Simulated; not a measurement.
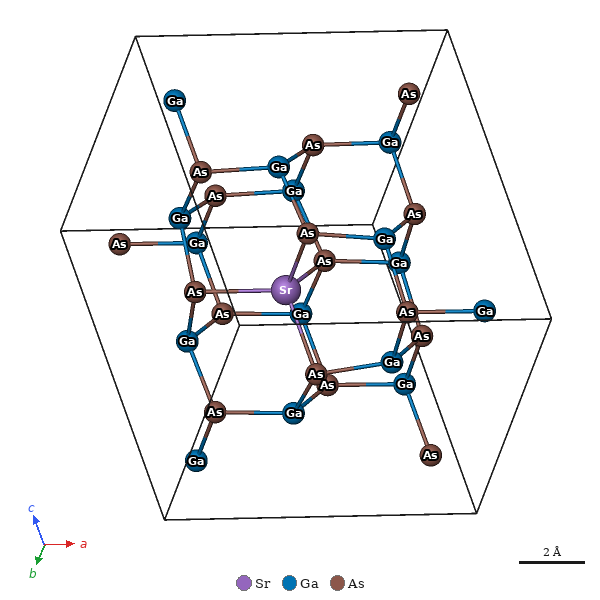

A ball-and-stick rendering, viewed from a general direction. Lines trace the edges of the supercell. The host is GaAs, in a cell of 32 sites, and the cell is neutral.

**Name the defect and give its surroundings.**

Strontium on a gallium site (a substitutional impurity). It is bonded to four As in a tetrahedral arrangement at about 2.9 Å.

Theory: DFT PBEsol, scalar-relativistic, plane waves, PAW. Numerical settings: a cutoff energy of 420 eV, k-grid 2×2×2, Gaussian smearing of 0.02 eV, collinear spins.

**Does the defect carry a magnetic moment?**

Yes, a net moment of 1.0 μB per cell in this solution.

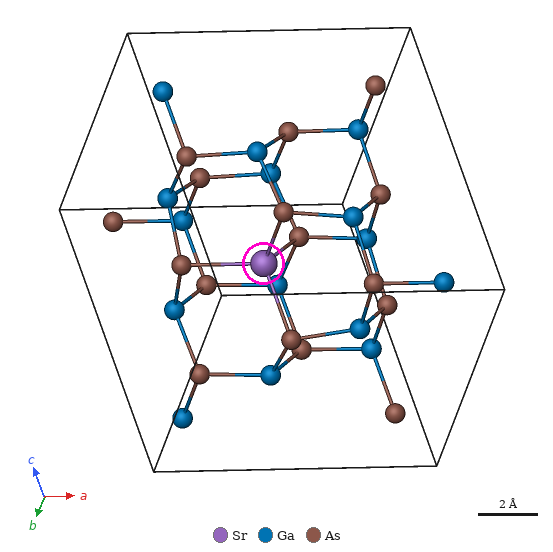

The same cell with a ring at the defect's site.

The atoms were relaxed in the host's cell with DFT PBEsol, scalar-relativistic, plane waves, PAW.

Run time: the PBEsol relaxation behind this (32 atoms in its input) took 2.1 min of wall time on 8 threads of Arm Neoverse V1, with a peak memory of 3.7 GiB. The machine was shared with other jobs. The program was a development build.
